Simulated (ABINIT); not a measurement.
**Optical-spectrum calculation, with input and output: PtTe2 (part 1 of 2)**

The run: optical-spectrum calculation of PtTe2 (P-3m1, 3 atoms in the cell). Method and program: Kohn-Sham DFT of a periodic cell, LDA, PseudoDojo NC SR LDA v0.4.1 standard, no spin polarisation (ABINIT 10.8.3).

The structure derives from an entry of the Crystallography Open Database.

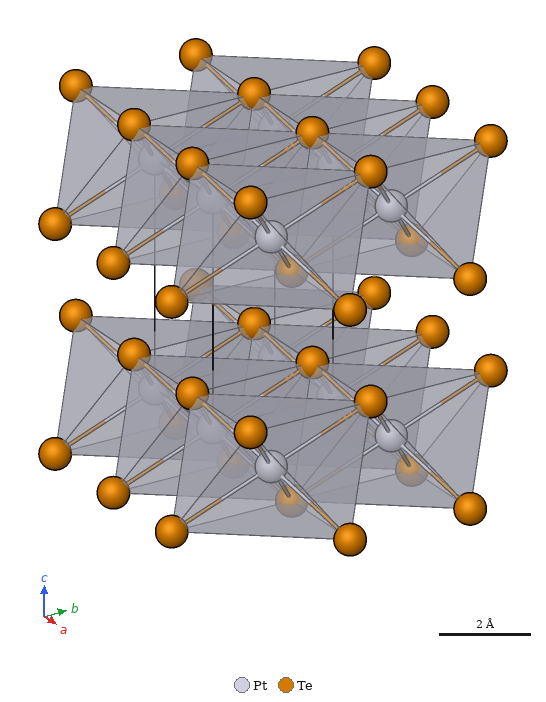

Figure 1. The input geometry (polyhedral view of the cell of the calculation, repeated 2 × 1 × 1, seen slightly off an axis; polyhedra are completed across the faces of the cell).

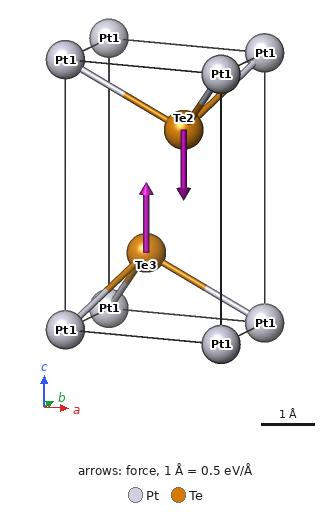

Figure 2. Forces on the atoms as pink arrows (ball-and-stick view of the cell of the calculation, seen slightly off an axis; atoms are numbered from 1 in the order of the input). The largest act on Te2, Te3 (0.69 eV/Å). The geometry is not a stationary point of this energy.

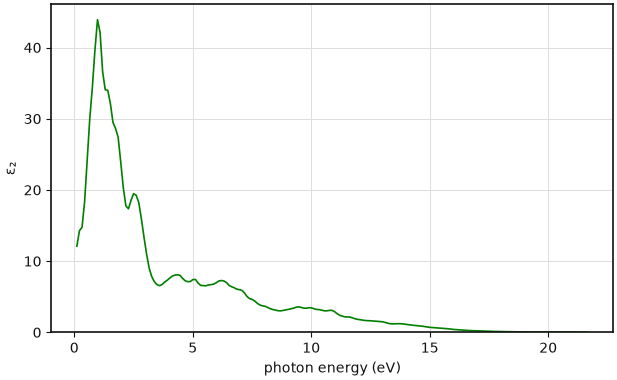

Figure 3. Imaginary part of the dielectric function (first component that the program prints). The highest peak, 43.9, lies at 0.98 eV.

The input and output of the run follow.

### Input file
```
# Datasets
ndtset 3

# Pseudopotentials
pp_dirpath "./"
pseudos "Pt.upf, Te.upf"

# Structure
acell 4.01 4.01 5.201 Angstrom
rprim
     1.0000000000     0.0000000000     0.0000000000
    -0.5000000000     0.8660254038     0.0000000000
     0.0000000000     0.0000000000     1.0000000000
ntypat 2
znucl 78 52
natom 3
typat 1 2 2
xred
            0.0            0.0            0.0
            2/3            1/3            3/4
            1/3            2/3            1/4

# Plane-wave basis
ecut 35.0

# k points
ngkpt 8 8 6
nshiftk 1
shiftk 0.0 0.0 0.5
istwfk *1

# Exchange and correlation
ixc 7

# Bands and occupations
occopt 3
tsmear 0.00183747

# SCF cycle
nstep 80

# Output
iomode 3
prteig 0
prtebands 0

# Dataset 1: ground state
nband1 30
tolvrs1 1.0e-12
prtden1 1
prtwf1 0
kptopt1 1

# Dataset 2: empty bands at fixed density
iscf2 -3
getden2 1
nband2 35
nbdbuf2 4
tolwfr2 1.0e-12
nstep2 120
prtden2 0
kptopt2 1

# Dataset 3: wave functions and velocity matrix elements in the full zone
optdriver3 8
wfk_task3 "wfk_optics_fullbz"
getwfk3 2
nband3 31
kptopt3 1
prtevk3 1
inclvkb3 2
```

### File optic.abi
```
&FILES
 ddkfile_1 = 'runo_DS3_1_EVK.nc',
 ddkfile_2 = 'runo_DS3_2_EVK.nc',
 ddkfile_3 = 'runo_DS3_3_EVK.nc',
 wfkfile = 'runo_DS3_WFK.nc'
/
&PARAMETERS
 broadening = 0.007350,
 domega = 0.002,
 maxomega = 0.8,
 scissor = 0.000000,
 tolerance = 0.002
/
&COMPUTATIONS
 num_lin_comp = 2,
 lin_comp = 11,33,
 num_nonlin_comp = 0
/
```

Command:
```bash
abinit run.abi > log 2>&1
optic optic.abi > optic.log 2>&1
```

### What the program printed
```
.Version 10.8.3 of ABINIT
 DATASET    1 : space group P-3 m 1 (#164); Bravais hP (primitive hexag.)
================================================================================
 Values of the parameters that define the memory need for DATASET  1.
     intxc =       0    ionmov =       0      iscf =       7    lmnmax =       8
     lnmax =       8     mgfft =      54  mpssoang =       4    mqgrid =    3001
     natom =       3  nloc_mem =       1    nspden =       1   nspinor =       1
    nsppol =       1      nsym =      12    n1xccc =    2501    ntypat =       2
    occopt =       3   xclevel =       1
       mpw =        4862          nfft =      109350          nkpt =          45
================================================================================
================================================================================

 DATASET    2 : space group P-3 m 1 (#164); Bravais hP (primitive hexag.)
================================================================================
 Values of the parameters that define the memory need for DATASET  2.
     intxc =       0    ionmov =       0      iscf =      -3    lmnmax =       8
     lnmax =       8     mgfft =      54  mpssoang =       4    mqgrid =    3001
     natom =       3  nloc_mem =       1    nspden =       1   nspinor =       1
    nsppol =       1      nsym =      12    n1xccc =    2501    ntypat =       2
    occopt =       3   xclevel =       1
       mpw =        4862          nfft =      109350          nkpt =          45
================================================================================
================================================================================

 DATASET    3 : space group P-3 m 1 (#164); Bravais hP (primitive hexag.)
================================================================================
 Values of the parameters that define the memory need for DATASET  3.
     intxc =       0    ionmov =       0      iscf =       7    lmnmax =       8
     lnmax =       8     mgfft =      54  mpssoang =       4    mqgrid =    3001
     natom =       3  nloc_mem =       1    nspden =       1   nspinor =       1
    nsppol =       1      nsym =      12    n1xccc =    2501    ntypat =       2
    occopt =       3   xclevel =       1
       mpw =        4862          nfft =      109350          nkpt =          45
================================================================================
================================================================================

--------------------------------------------------------------------------------
------------- Echo of variables that govern the present computation ------------
--------------------------------------------------------------------------------
 -outvars: echo values of preprocessed input variables --------
            acell      7.5778017649E+00  7.5778017649E+00  9.8284655808E+00 Bohr
              amu      1.95080000E+02  1.27600000E+02
             ecut      3.50000000E+01 Hartree
           getden1          0
           getden2          1
           getden3          0
           getwfk1          0
           getwfk2          0
           getwfk3          2
             iscf1          7
             iscf2         -3
             iscf3          7
              ixc           7
           jdtset        1    2    3
         kptrlatt        8    0    0      0    8    0      0    0    6
          kptrlen      5.89707935E+01
            natom           3
            nband1         30
            nband2         35
            nband3         31
           nbdbuf1          0
           nbdbuf2          4
           nbdbuf3          0
           ndtset           3
            ngfft          45      45      54
             nkpt          45
            nstep1         80
            nstep2        120
            nstep3         80
             nsym          12
           ntypat           2
           occopt           3
        optdriver1          0
        optdriver2          0
        optdriver3          8
           prtden1          1
           prtden2          0
           prtden3          1
        prtebands           0
           prteig           0
           prtevk1          0
           prtevk2          0
           prtevk3          1
            prtwf1          0
            prtwf2          1
            prtwf3          1
            rprim      1.0000000000E+00  0.0000000000E+00  0.0000000000E+00
                      -5.0000000000E-01  8.6602540380E-01  0.0000000000E+00
                       0.0000000000E+00  0.0000000000E+00  1.0000000000E+00
           shiftk      0.00000000E+00  0.00000000E+00  5.00000000E-01
          spgroup         164
           tolvrs1     1.00000000E-12
           tolvrs2     0.00000000E+00
           tolvrs3     0.00000000E+00
           tolwfr1     0.00000000E+00
           tolwfr2     1.00000000E-12
           tolwfr3     0.00000000E+00
           tsmear      1.83747000E-03 Hartree
            typat      1  2  2
         wfk_task1          0
         wfk_task2          0
         wfk_task3          7
           xangst      0.0000000000E+00  0.0000000000E+00  0.0000000000E+00
                       2.0050000000E+00  1.1575872897E+00  3.9007500000E+00
                       8.2468020722E-17  2.3151745795E+00  1.3002500000E+00
            xcart      0.0000000000E+00  0.0000000000E+00  0.0000000000E+00
                       3.7889008824E+00  2.1875229445E+00  7.3713491856E+00
                       1.5584197331E-16  4.3750458889E+00  2.4571163952E+00
             xred      0.0000000000E+00  0.0000000000E+00  0.0000000000E+00
                       6.6666666667E-01  3.3333333333E-01  7.5000000000E-01
                       3.3333333333E-01  6.6666666667E-01  2.5000000000E-01
            znucl       78.00000   52.00000

================================================================================

 chkinp: Checking input parameters for consistency, jdtset=   1.

 chkinp: Checking input parameters for consistency, jdtset=   2.

 chkinp: Checking input parameters for consistency, jdtset=   3.

================================================================================
== DATASET  1 ==================================================================

--- !DatasetInfo
iteration_state: {dtset: 1, }
dimensions: {natom: 3, nkpt: 45, mband: 30, nsppol: 1, nspinor: 1, nspden: 1, mpw: 4862, }
cutoff_energies: {ecut:  35.0, pawecutdg:  -1.0, }
electrons: {nelect:   5.00000000E+01, charge:   0.00000000E+00, occopt:   3.00000000E+00, tsmear:   1.83747000E-03, }
meta: {optdriver: 0, ionmov: 0, optcell: 0, iscf: 7, paral_kgb: 0, }
...

 Exchange-correlation functional for the present dataset will be:
  LDA: Perdew-Wang 92 LSD fit to Ceperley-Alder data - ixc=7
  J.P.Perdew and Y.Wang, PRB 45, 13244 (1992)

 Real(R)+Recip(G) space primitive vectors, cartesian coordinates (Bohr,Bohr^-1):
 R(1)=  7.5778018  0.0000000  0.0000000  G(1)=  0.1319644  0.0761897  0.0000000
 R(2)= -3.7889009  6.5625688  0.0000000  G(2)=  0.0000000  0.1523794  0.0000000
 R(3)=  0.0000000  0.0000000  9.8284656  G(3)=  0.0000000  0.0000000  0.1017453
 Unit cell volume ucvol=  4.8876808E+02 bohr^3
 Angles (23,13,12)=  9.00000000E+01  9.00000000E+01  1.20000000E+02 degrees

 getcut: wavevector=  0.0000  0.0000  0.0000  ngfft=  45  45  54
         ecut(hartree)=     35.000   => boxcut(ratio)=   2.06305

--- Pseudopotential description ------------------------------------------------
- pspini: atom type   1  psp file is ./Pt.upf
  78.00000  18.00000  180309                  znucl, zion, pspdat
12 -1012 3 -1 1340                            pspcod,pspxc,lmax,lloc,mmax
     nproj     2     2     2     2

- pspini: atom type   2  psp file is ./Te.upf
  52.00000  16.00000  180309                  znucl, zion, pspdat
12 -1012 2 -1 1278                            pspcod,pspxc,lmax,lloc,mmax
     nproj     2     2     2     0

   4.94215385E+03                                ecore*ucvol(ha*bohr**3)
--------------------------------------------------------------------------------

================================================================================

--- !BeginCycle
iteration_state: {dtset: 1, }
solver: {iscf: 7, nstep: 80, nline: 4, wfoptalg: 0, }
tolerances: {tolvrs: 1.00E-12, }
...

     iter   Etot(hartree)      deltaE(h)  residm     vres2
 ETOT  1  -339.70600782738    -3.397E+02 2.154E-01 4.987E+02
 ETOT  2  -339.71588839193    -9.881E-03 1.729E-02 2.088E+03
 ETOT  3  -339.98326507933    -2.674E-01 4.643E-03 7.789E+01
 ETOT  4  -339.99248983942    -9.225E-03 2.726E-03 3.792E+00
 ETOT  5  -339.99296128828    -4.714E-04 1.551E-03 2.986E-02
 ETOT  6  -339.99296644615    -5.158E-06 6.542E-04 6.291E-05
 ETOT  7  -339.99296645278    -6.629E-09 2.567E-04 3.860E-05
 ETOT  8  -339.99296645849    -5.718E-09 1.865E-04 5.778E-07
 ETOT  9  -339.99296645858    -8.265E-11 2.604E-04 2.883E-08
 ETOT 10  -339.99296645858    -4.832E-12 1.740E-04 4.820E-10
 ETOT 11  -339.99296645860    -1.455E-11 3.618E-04 2.362E-11
 ETOT 12  -339.99296645859     1.052E-11 2.160E-04 3.195E-13

 At SCF step   12       vres2   =  3.19E-13 < tolvrs=  1.00E-12 =>converged.

 Cartesian components of stress tensor (hartree/bohr^3)
  sigma(1 1)= -5.74267722E-05  sigma(3 2)=  0.00000000E+00
  sigma(2 2)= -5.74267730E-05  sigma(3 1)=  0.00000000E+00
  sigma(3 3)= -3.04821397E-05  sigma(2 1)=  0.00000000E+00
```
